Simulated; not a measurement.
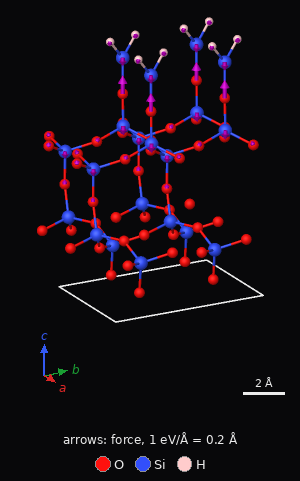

Starting geometry of a slab of composition Si5H2O9 (cut from the I-42d phase) with the computed forces as purple arrows. A ball-and-stick model of the 2 × 2 repeat of the cell, outlined in the plane, without the vacuum (origin shifted), seen slightly off an axis.

Case: SiH2 put at a top O site. The slab is the (1 0 1) face of SiO2 with SiH2 on it. 6 atoms are held fixed.

These are results of an electronic-structure code, DFT PBE, scalar-relativistic, plane waves, PAW, not measurements.

Input file:
```yaml
crystal:
  lattice:
    - [5.0267386138, 0.0, 0.0]
    - [-2.5133693069, 4.4641491898, 0.0]
    - [0.0, 0.0, 28.2728652012]
  atoms:
    - { symbol: O, position: [0.2311027589, 0.6462280592, 0.3006416201] }
    - { symbol: Si, position: [0.3169824474, 0.6339648948, 0.355743153] }
    - { symbol: O, position: [0.4524392955, 0.4048785911, 0.3605904317] }
    - { symbol: O, position: [0.573616524, 0.9632105066, 0.3741103305] }
    - { symbol: O, position: [0.0107712111, 0.5215424222, 0.3876302294] }
    - { symbol: Si, position: [0.6462280592, 0.2924561185, 0.3924775082] }
    - { symbol: O, position: [0.5521177759, 0.2778488421, 0.4476378566] }
    - { symbol: Si, position: [0.5584446433, 0.2804433784, 0.5051443715] }
    - { symbol: O, position: [0.6393525863, 0.0275175889, 0.5233654552] }
    - { symbol: O, position: [0.8087016225, 0.6137134089, 0.5226318016] }
    - { symbol: O, position: [0.2198428034, 0.1945117078, 0.5235037808] }
    - { symbol: Si, position: [0.8894225455, 0.9410072185, 0.5444224068] }
    - { symbol: O, position: [0.88737939, 0.9346414187, 0.6015616203] }
    - { symbol: Si, position: [0.88737939, 0.9346414187, 0.6645195125] }
    - { symbol: H, position: [0.943580653, 0.7426097624, 0.6986222257] }
    - { symbol: H, position: [0.831178127, 1.1266730751, 0.6986222257] }
basis:
  ecutwfc: 420
kpoints:
  mp_grid: { grid: [6, 6, 1] }
hamiltonian:
  xc: pbe
scf:
  occupations: { method: gaussian, width: 0.05 }
output:
  forces: true
  eigenvalues: true
  write_density: true
  write_potential: true
  elf: true
  volumetric_format: npy
relax:
  adjacent_minimum: "off"
  f_tol: 0.03
  max_steps: 70
  constraints: [{ sites: [0, 1, 2, 3, 4, 5] }]
efield:
  axis: 3
  dipole_correction: true
  ramp_width: 0.04
```

Command:
```bash
dft run input.yaml --threads 4 --pin off --max-ram 10240MiB --backend cpu --events-out ev --progress --plain --runs-dir out
```

**Is this structure relaxed? If not, where do the atoms go?**

It isn't relaxed: the largest force vector, on O13, is 4.61 eV/Å. The final displacements have little in common with the starting forces (cosine between the two patterns 0.14). After 32 accepted moves (35 points after the start) the energy has fallen by 1.290 eV per cell of the calculation. The largest force component left free by the constraints goes from 4.6 to 0.011 eV/Å. The line search rejected the trial steps at points 11, 34 of the run, counted from 0. 1 step only repeated the SCF at the same geometry. The forces were under the threshold at step 13 (counted from 0), but the run went on from there. The atom that moves furthest is H15 (1.77 Å at 47° to the normal (−c side)). Largest moves by element: H 1.77 Å, O 0.82 Å, Si 0.68 Å. The lattice vectors keep their values. Some distances before and after: O13–Si14 1.780 → 1.621 Å, Si12–O13 1.616 → 1.654 Å, O7–Si8 1.626 → 1.602 Å, O9–Si12 1.636 → 1.615 Å. Bond angles that change, for instance: Si12–O13–Si14 179.0° → 152.8°, O13–Si14–H16 130.0° → 109.1°, O13–Si14–H15 130.0° → 113.0°.

Limits of the set-up: the periodic images lie only 5.0 Å apart, so the values are limited by the cell's size.

The PBE relaxation behind this (16 atoms in its input) took 20 min of wall time on 4 threads of Arm Neoverse V2, with a peak memory of 1.4 GiB. The host was shared with other jobs. The program was a development build.
